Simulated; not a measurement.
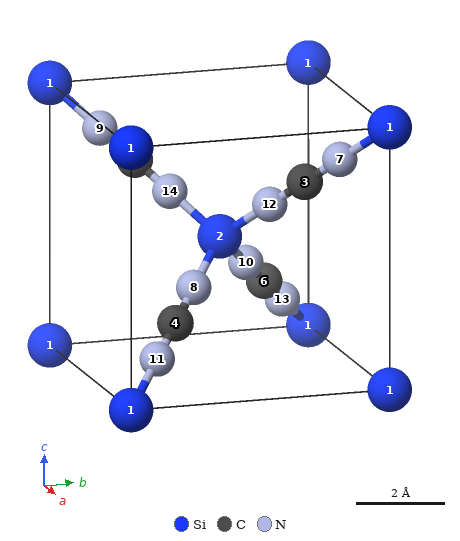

Reference structure: crystalline SiC2N4 (set up in Pn-3m) in its unrelaxed database cell. Style: ball-and-stick. Shown: the cell of the calculation, slightly off an axis.

The calculation used an electronic-structure code, DFT PBE, scalar-relativistic, plane waves, PAW. Settings: plane-wave cutoff 420 eV; k-point mesh 4 × 4 × 4; occupations gaussian; smearing width 0.02 eV; no spin polarisation.

Change: The cell is strained by +2.0 % along [1 −1 1] and +5.0 % across it (volume +12.6 %) and atoms are displaced by up to 0.23 Å (root mean square over those that move 0.18 Å) relative to the cell: N13 0.23 Å along [1 −1 1], Si1 0.09 Å along [−1 1 −1]. No relaxation follows.

Input
```yaml
crystal:
  lattice:
    - [6.439072365, 0.061885, -0.061885]
    - [0.061885, 6.439072365, 0.061885]
    - [-0.061885, 0.061885, 6.439072365]
  atoms:
    - { symbol: Si, position: [-0.0081671746, 0.0081671746, -0.0081671746] }
    - { symbol: Si, position: [0.5081671746, 0.4918328254, 0.5081671746] }
    - { symbol: C, position: [0.75, 0.75, 0.75] }
    - { symbol: C, position: [0.75, 0.25, 0.25] }
    - { symbol: C, position: [0.25, 0.25, 0.75] }
    - { symbol: C, position: [0.25, 0.75, 0.25] }
    - { symbol: "N", position: [0.8701491848, 0.8548745589, 0.8290911833] }
    - { symbol: "N", position: [0.6709088167, 0.3701491848, 0.3548745589] }
    - { symbol: "N", position: [0.1451254411, 0.1709088167, 0.8701491848] }
    - { symbol: "N", position: [0.3321456781, 0.6678543219, 0.3321456781] }
    - { symbol: "N", position: [0.8290911833, 0.1298508152, 0.1451254411] }
    - { symbol: "N", position: [0.6298508152, 0.6451254411, 0.6709088167] }
    - { symbol: "N", position: [0.1678543219, 0.8321456781, 0.1678543219] }
    - { symbol: "N", position: [0.3548745589, 0.3290911833, 0.6298508152] }
basis:
  ecutwfc: 420
kpoints:
  mp_grid: { grid: [4, 4, 4] }
hamiltonian:
  xc: pbe
scf:
  occupations: { method: gaussian, width: 0.02 }
output:
  forces: true
  stress: true
  eigenvalues: true
```

Launched with:
```bash
dft run input.yaml --threads 2 --pin off --max-ram 2662MiB --backend cpu --events-out ev --progress --plain --runs-dir out
```

**What does the calculation give for the changed structure?**

Near-neighbour distances before and after: N–Si 1.576 → 1.651 to 1.925 Å, C–N 1.104 → 0.899 to 1.154 Å. The space group (tolerance 0.01 Å) goes from Pn-3m (No. 224) to R-3 (No. 148). It costs 969 meV per atom. The pressure goes from 43.2 to 38.0 GPa. The principal stresses (compression positive) are 83.8 GPa along [1 −1 1] and 15.1 GPa across it. The largest forces, 87 eV/Å, act on N10 and N13; on N10 it points along [1 −1 1]. The forces point partly back along the displacements (cosine −0.55). The gap on the k-mesh goes from 4.22 to 3.27 eV.

The changed structure in the same view:

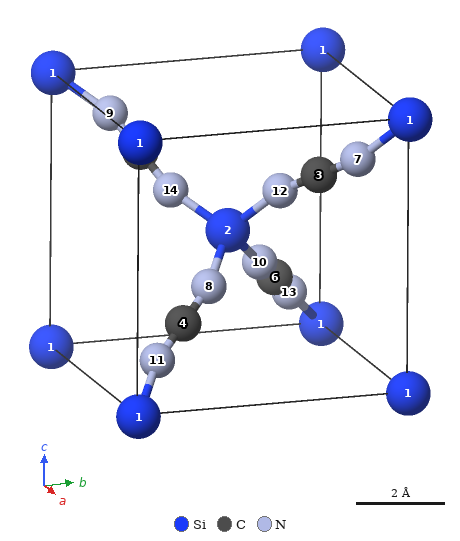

Of two timed runs behind this (PBE single point; inputs of 14 atoms), the shorter took 2.9 s of wall time and the longer 3.3 s, on 2 threads (processor not recorded). The program was a development build.
